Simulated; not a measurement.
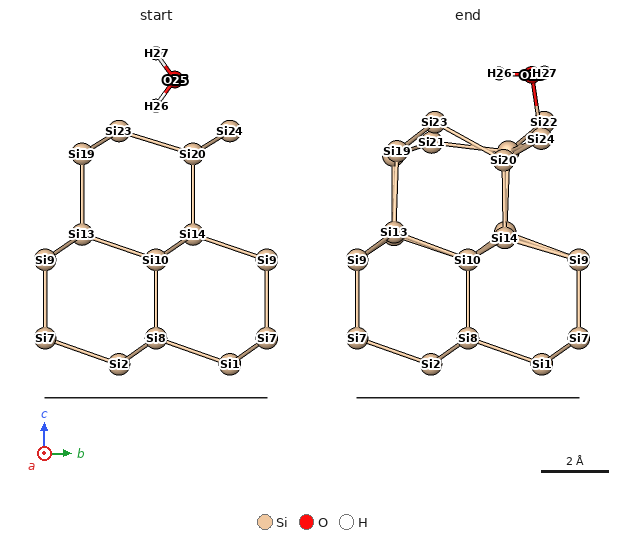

The structure of a slab of composition Si₂₄H₂O (cut from the Fd-3m phase) before (left) and after (right) a constrained relaxation, at one scale.

A ball-and-stick model of the cell of the calculation, outlined in the plane, without the vacuum (origin shifted), seen along the a axis.

Case: 1 H2O a cell, upright, over a hollow Si-Si site. The slab is the (1 1 1) face of Si with H2O on it. 12 atoms are held fixed.

Theory: DFT PBE+D3(BJ), scalar-relativistic, plane waves, PAW. (plane-wave cutoff 420 eV; k-point mesh 3 × 3 × 1; occupations gaussian; smearing width 0.05 eV; no spin polarisation; dipole correction; atoms relaxed in a fixed cell; force threshold 0.04 eV/Å; at most 100 steps)

Question: What changed between the two?

Answer: The largest move is that of an H atom, 2.74 Å at 78° to the normal (−c side). By element the largest moves are H 2.74 Å, O 1.53 Å, Si 0.35 Å. The cell stays as it was. Near-neighbour distances that change, for instance: O–Si 2.271 → 1.982 Å, Si–Si 2.415 → 2.327 Å, Si–Si 2.316 → 2.369 Å, Si–Si 2.340 → 2.300 Å. Among the angles between lasting bonds that change: Si–Si–Si 107.2° → 93.7°, Si–Si–Si 111.7° → 99.3°, Si–Si–Si 107.2° → 119.3°. Over 19 accepted moves (20 points after the start) the energy falls by 1.440 eV per cell of the calculation. Largest force component left free by the constraints: 1.4 eV/Å at the start, 0.012 eV/Å at the end. The line search rejected the trial step at point 18 of the run, counted from 0. Cost: 16 min on 2 threads of Arm Neoverse V1, on a shared host, peak memory 1.7 GiB.

Limits of the set-up: the periodic images lie only 7.7 Å apart, so the values are limited by the cell's size.
